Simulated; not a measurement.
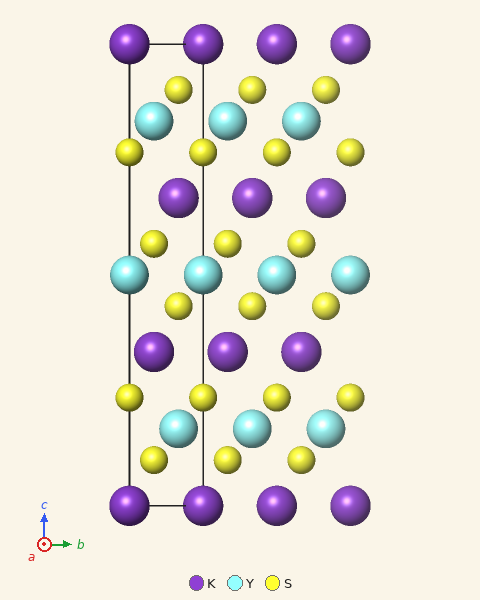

Projection along an edge of the hexagonal mesh, stacking direction c upwards. Every atom sits on one of the three columns of the mesh; call them A, B, C in the order in which they first turn up. The sequence starts with the first layer at or above the cell's origin.

System KYS2 (space group R-3m, No. 166); source of the atomic positions: coordinates from a relaxation with the program, DFT, r2SCAN, plane waves, PAW.

Question: Read off the stacking sequence over one period.

Answer: K(A) – S(B) – Y(C) – S(A) – K(B) – S(C) – Y(A) – S(B) – K(C) – S(A) – Y(B) – S(C) (twelve layers in 21.94 Å).

Question: How are the S layers alone stacked?

Answer: S layers alone: BACBAC, the cubic type.

Question: Which positions between or in the S layers do the other atoms fill?

Answer: Y: three octahedral sites; K: three octahedral sites, counted in one hexagonal cell.

Question: What short polytype symbol fits?

Answer: Polytype symbol O3, Delmas's symbol (site of K and number of slabs in the repeat).

Heights of the layers:

```csv
layer,atoms (column),height (Å),to next (Å)
1,K(A),0.00,2.17
2,S(B),2.17,1.48
3,Y(C),3.66,1.48
4,S(A),5.14,2.17
5,K(B),7.31,2.17
6,S(C),9.49,1.48
7,Y(A),10.97,1.48
8,S(B),12.45,2.17
9,K(C),14.63,2.17
10,S(A),16.80,1.48
11,Y(B),18.28,1.48
12,S(C),19.77,2.17
```

Run time: the r2SCAN relaxation behind this (4 atoms in its input) took 12 s of wall time on 2 threads (processor not recorded). Launch command: `dft run input.yaml --threads 2 --pin off --max-ram 2211MiB --backend cpu --events-out ev --progress --plain --runs-dir out`. The program was a development build.
